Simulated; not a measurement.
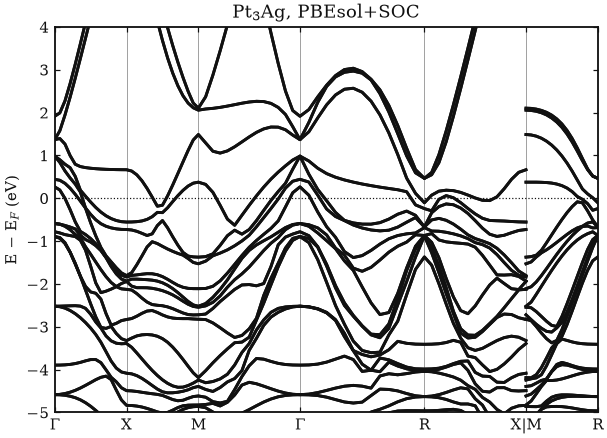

Band structure of Pt$_{3}$Ag, space group Pm-3m (No. 221), 4 atoms in the cell (cubic a = 3.900 Å). Level of theory: PBEsol, built-in PAW, spin-orbit coupling, no magnetisation, 7×7×7 k mesh, 420 eV cutoff, Fermi-Dirac smearing of 0.05 eV. Energies are counted from the Fermi level.

A metal: 10 spinor bands cross the Fermi level along this path (the two partners of a degenerate pair count as two). Bands cross the Fermi level on every line of the path. At Γ the nearest levels lie 0.59 eV below and 0.27 eV above the Fermi level.

The PAW data sets were made with another functional. The cell is at 8 GPa in this functional.

Cost: a run of the PBEsol band structure with spin-orbit coupling behind this needed 68 s of wall time on 2 threads of Arm Neoverse V1. Shared host; development build.
